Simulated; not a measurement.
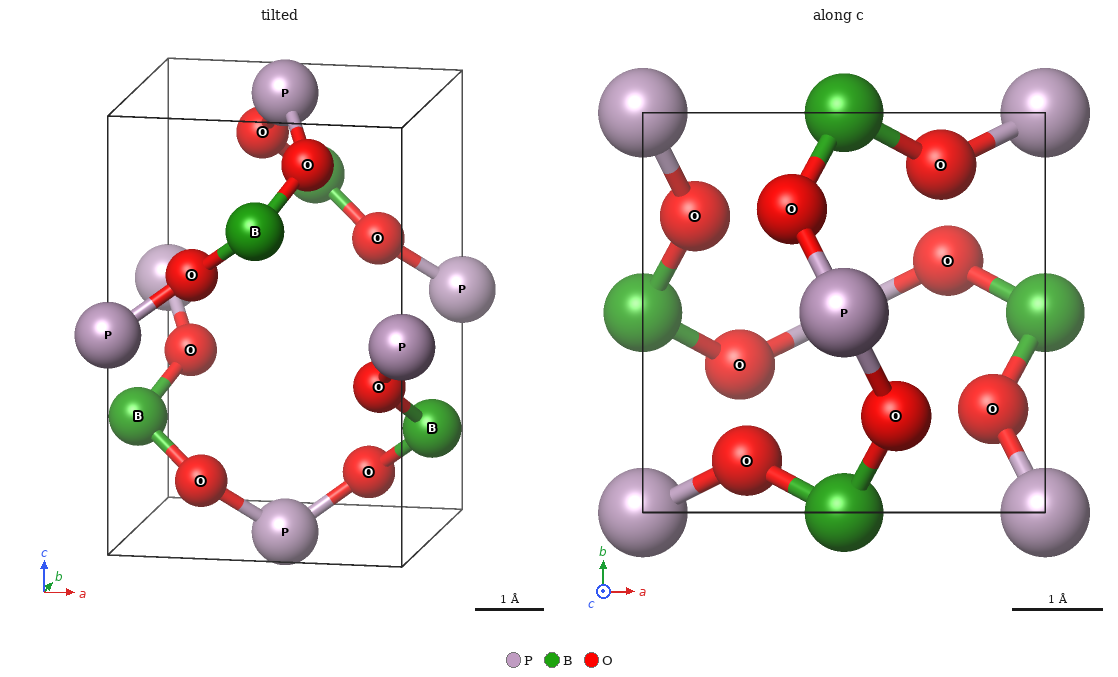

View slightly off an axis and along the c axis, drawn as a ball-and-stick model. The unit cell is drawn as a box.

Lattice: a = 4.480 Å, b = 4.451 Å, c = 6.683 Å, α = 90.00°, β = 90.00°, γ = 90.00°.

Bonds are drawn for B–O up to 1.74 Å, O–P up to 2.01 Å (cut-off distances).

Q: What composition does the cell have?

A: BPO4. The cell holds 2 B, 2 P, 8 O, counting shared atoms by their share.

Q: What is the topology of the bonding, in broad terms?

A: The bonds build a three-dimensional framework.

Source of the structure: a structure listed in the Materials Project. It was relaxed with the program, DFT PBE, scalar-relativistic, plane waves, PAW under a constraint or pressure on the cell, so some stress remains.

Timing: the PBE cell relaxation behind this (12 atoms in its input) took 5 min (wall time) on one thread of Intel Xeon Platinum 8488C (Sapphire Rapids), with a peak memory of 0.55 GiB. The host was shared, and the program was a development build.
